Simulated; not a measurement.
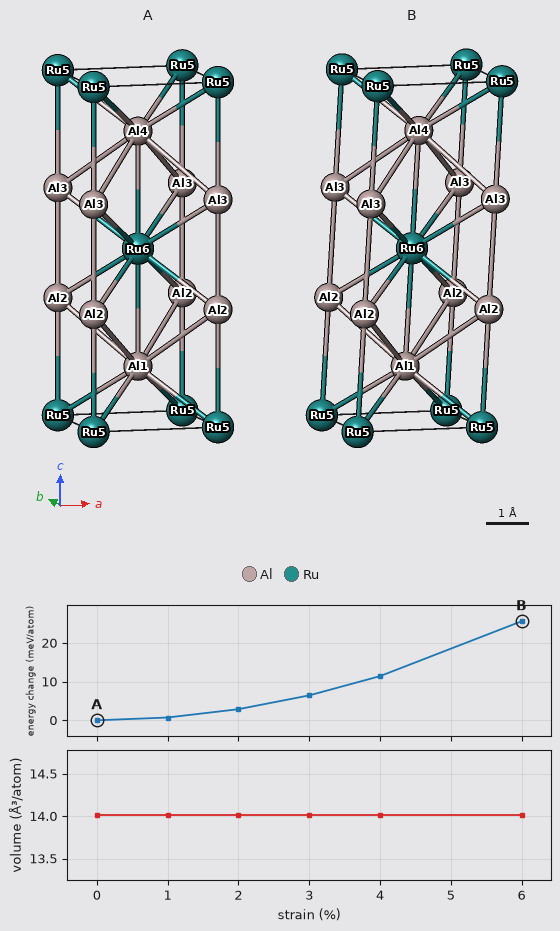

Members of a series of calculations on solid Al2Ru (set up in I4/mmm), marked on the first curve. The picture is a ball-and-stick view of the cell of the calculation, seen slightly off an axis.

Theory: DFT PBE, scalar-relativistic, plane waves, PAW. Settings: plane-wave cutoff 420 eV; k-point mesh 12 × 12 × 4; occupations gaussian; smearing width 0.1 eV; no spin polarisation.

### Describe the series.

Shear of c along a, cell held, atoms relaxed. A (strain 0.0 %): energy change 0.0 meV/atom, volume 14.01 Å³ per atom. B (strain 6.0 %): energy change 25.6 meV/atom, volume 14.01 Å³ per atom. The rest compares A with B. The drawn cell changes at constant volume: a = b unchanged at 3.150 Å, c 8.474 → 8.490 Å (+0.2 %), β 90.0° → 86.6°. Near-neighbour distances before and after: Al–Al 2.705 → 2.655 to 2.760 Å, Al–Ru 2.605 → 2.555 to 2.655 Å, Al–Ru 2.887 → 2.893 Å.

Time and hardware: 6 of the runs behind this (inputs of 6 atoms) took 4.2 to 59 s of wall time each (median 48 s), on one thread of Intel Xeon 6975P-C (Granite Rapids), where recorded. Some hosts were shared with other jobs. The program was a development build.
